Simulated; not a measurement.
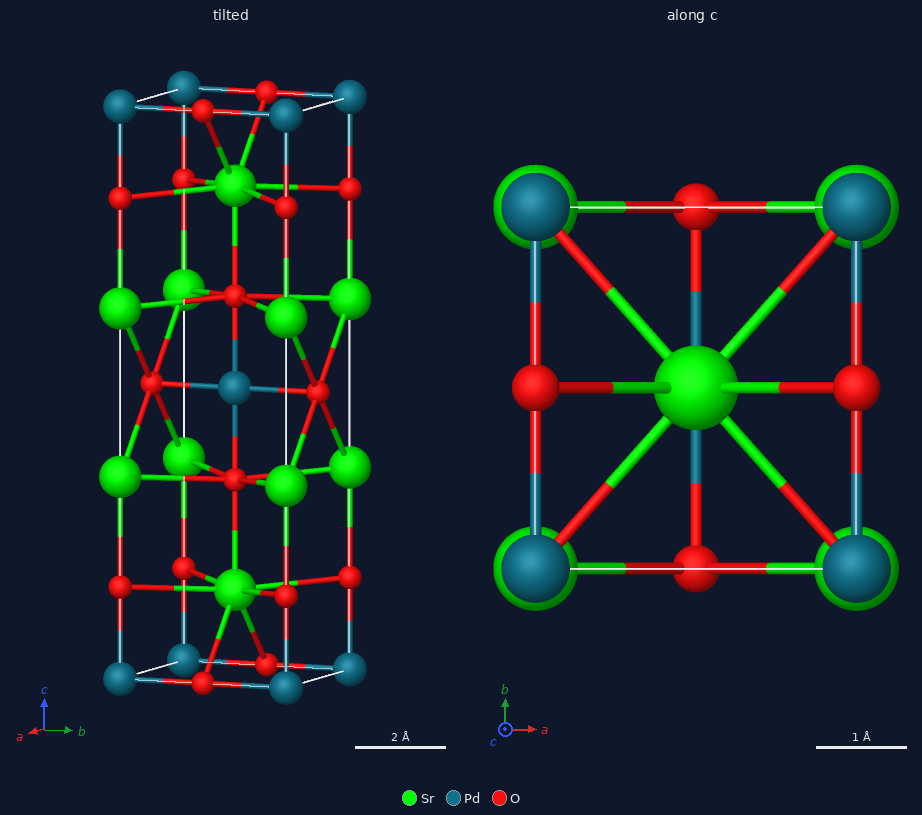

This ball-and-stick model is shown slightly off an axis and along the c axis. The lines enclose the conventional unit cell; boundary atoms appear with their images. Cell: a = 3.58 Å, b = 4.03 Å, c = 12.86 Å, α = 90.00°, β = 90.00°, γ = 90.00°.

The structure comes from a structure as deposited in the Crystallography Open Database. Earlier steps of the study may have refined or changed the cell and positions. The program was used for an electronic-structure calculation on it.

Q: What can be read from this drawing?

A: The structure is one of Sr2PdO3. Space group: Immm (No. 71). Lattice: body-centred orthorhombic. The cell has 12 atoms, namely 4 Sr, 2 Pd, 6 O. The Sr atoms are each bonded to seven O at about 2.5 to 2.7 Å. Pd is coordinated by four O in a square planar arrangement at about 2.0 Å. O takes two kinds of site: 2d with four Sr and two Pd in a distorted octahedral arrangement (about 2.6 Å to Sr, 2.0 Å to Pd); 4i with five Sr and one Pd in a distorted octahedral arrangement (about 2.5 to 2.7 Å to Sr, 2.1 Å to Pd). With all bonds counted the structure is a three-dimensional framework. Leaving out the bonds to Sr, what remains is PdO3 chains along [010].

Theory: DFT r2SCAN, scalar-relativistic, plane waves, PAW. Numerical settings: a kinetic-energy cutoff of 500 eV, k-points about 0.17 Å⁻¹ apart, Gaussian smearing of 0.01 eV, no spin polarisation.

Q: What is the band gap, if any?

A: A semiconductor at this level, with a gap of 0.54 eV, indirect.

Q: How are the electrons shared out in a Bader analysis?

A: Sr +1.57 e; Pd +0.72 e; O -1.32 to -1.22 e.

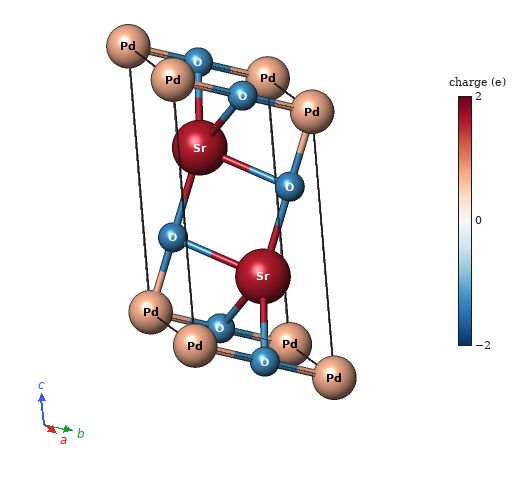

The atoms coloured by those charges. The run's cell of 6 atoms is drawn in a reduced setting, so axes and origin can differ from the first picture.

Q: Is the structure in equilibrium?

A: No. The largest force is 0.14 eV/Å, on O. The pressure is -2.7 GPa, so the cell would contract.

Cost: the r2SCAN single point behind this (6 atoms in its input) took 6.9 min of wall time on one thread of Intel Xeon 6975P-C (Granite Rapids). Command: `dft run input.yaml --threads 1 --pin off --max-ram 2560MiB --backend cpu --events-out ev --progress --plain --runs-dir out`. The host was shared with other jobs. The program was a development build.
